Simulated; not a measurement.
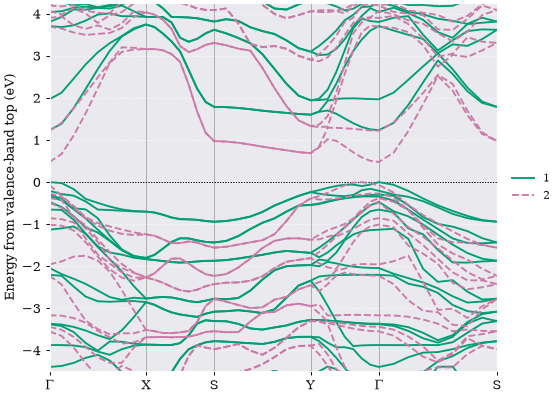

Band structures of HfS3 (slab), 8 atoms in the cell, in two conditions, on a common k axis. Each is counted from its own valence-band top. Computed with an electronic-structure code: DFT PBE+D3(BJ), scalar-relativistic, plane waves, PAW, no spin polarisation.

### Which set of bands belongs to which condition: +2 % biaxial strain or −4 % biaxial strain?

1: +2 % biaxial strain; 2: −4 % biaxial strain. With +2 % biaxial strain the gap along the path is 1.23 eV, direct; with −4 % biaxial strain the gap along the path is 0.48 eV, indirect.

The top valence band spans 0.9 eV in the first set and 1.6 eV in the second.

Spin-orbit coupling is left out, which matters for Hf.

Timing: of two timed runs behind this (PBE+D3(BJ) relaxation; inputs of 8 atoms), the shorter took 83 s of wall time and the longer 93 s, on 2 threads (processor not recorded). The program was a development build.
